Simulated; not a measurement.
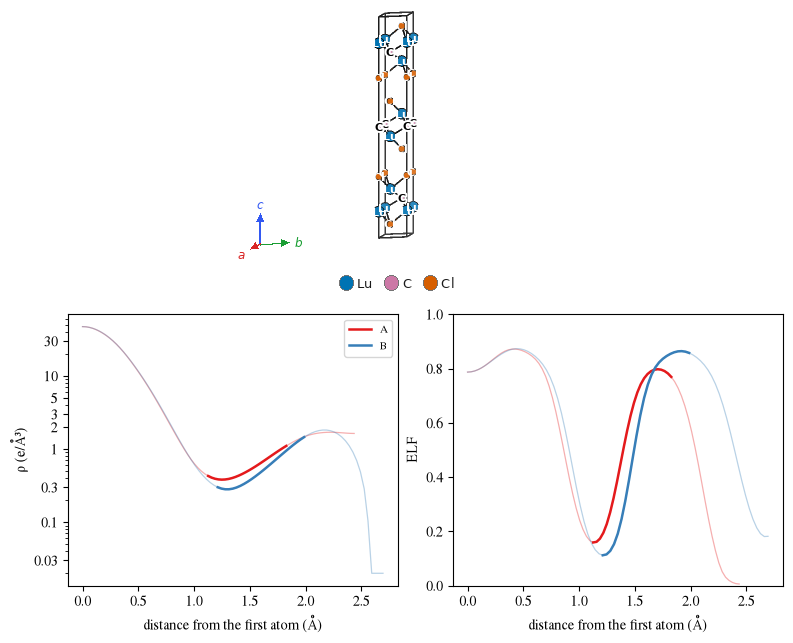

*Lu₂CCl₂. Valence charge density (pseudo) and ELF along straight lines between neighbouring atoms. Thin, pale parts lie inside the atomic spheres. The structure is drawn too.*

Space group R-3m; a cell that goes back to a database of computed crystals (as listed there, or changed since), not necessarily the ambient phase; started from the database structure prototype, which need not be the ambient phase.

The calculation used DFT, PBE-D3(BJ), plane waves, PAW.

The density is the valence pseudo-density of a PAW calculation; it isn't the true density close to the nuclei.

Which curve belongs to which contact (Lu–C and Lu–Cl)? The first atom named is at distance zero.

Curve A: Lu–C (2.44 Å): ρ is about 0.38 e/Å³ halfway; the ELF peaks at about 0.80 in the valence shell of C, 0.7 Å from its nucleus, and is about 0.20 at the midpoint; no localised pair shows between them. Curve B: Lu–Cl (2.69 Å): ρ at the midpoint is about 0.29 e/Å³; the ELF peaks at about 0.85 in the valence shell of Cl, 0.8 Å from its nucleus, and is about 0.20 at the midpoint; no shared electron pair shows on this line.

Time and hardware: the PBE-D3(BJ) relaxation behind this (5 atoms in its input) took 32 s of wall time on 4 threads of Arm Neoverse V2, with a peak memory of 0.58 GiB. The command was `dft run input.yaml --threads 4 --pin off --max-ram 5529MiB --backend cpu --events-out ev --progress --plain --runs-dir out`. The host was shared, so the time is rough. The program was a development build.
